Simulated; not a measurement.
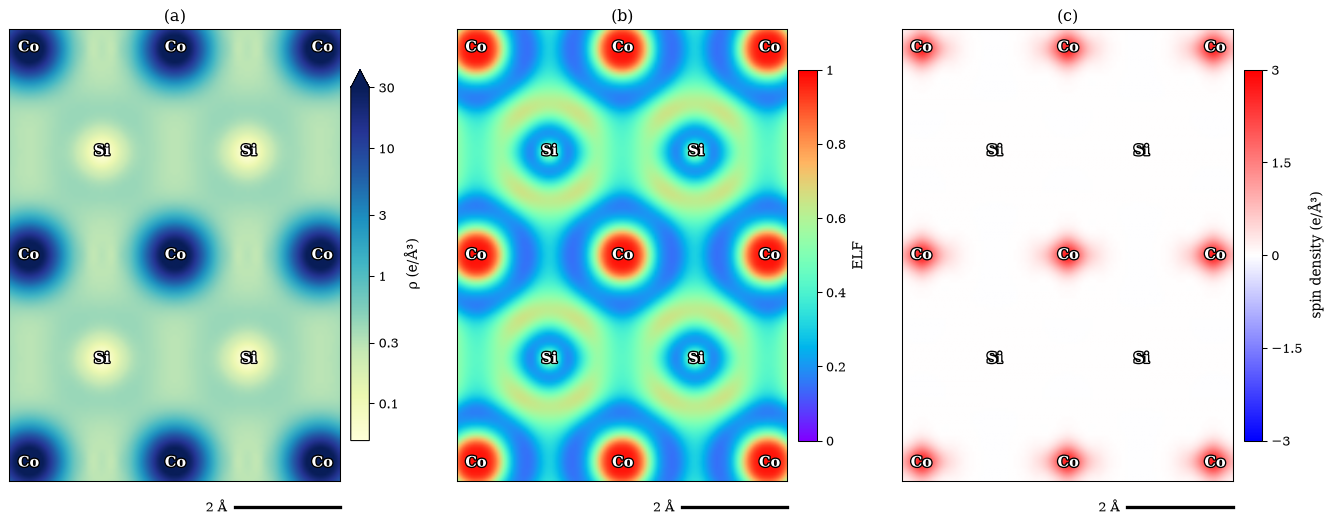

*CoSi. (a) valence pseudo-density; (b) ELF; (c) magnetisation density (up minus down) on the (11̄0) plane of the calculation cell.*

Space group Pm-3m; a cell that goes back to a database of computed crystals (as listed there, or changed since), not necessarily the ambient phase; spin-polarised.

These are results of DFT, PBE, PAW with the program's default frozen-core files, scalar-relativistic, not measurements.

Core electrons are frozen (PAW), and the valence fields are smoothed inside the atomic spheres.

### Interpret the plot.

Atoms in the plane: Co and Si. Co–Si (2.41 Å): ρ at the midpoint is about 0.41 e/Å³; the ELF peaks at about 0.65 in the valence shell of Si, 0.9 Å from its nucleus, and is about 0.45 at the midpoint. Between the atoms the lowest density in this plane is 0.27 e/Å³. The features right at Co lie inside the PAW spheres, where the map follows smoothed inner orbitals and isn't to be read closely. The largest spin moments sit on Co: +0.6 μB (×2) in one cell of 4 atoms: parallel main moments (a ferromagnetic arrangement) in this solution. The cell of the calculation (4 atoms) carries 1.2 μB of net spin moment.

The run behind this (4 atoms in its input) took 7.7 s (wall time) on 2 threads of Intel Xeon 6975P-C (Granite Rapids), with a peak memory of 0.53 GiB. The command was `dft run input.yaml --threads 2 --pin off --max-ram 6144MiB --backend cpu --events-out ev --progress --plain --runs-dir out`. The host was shared, and the program was a development build.
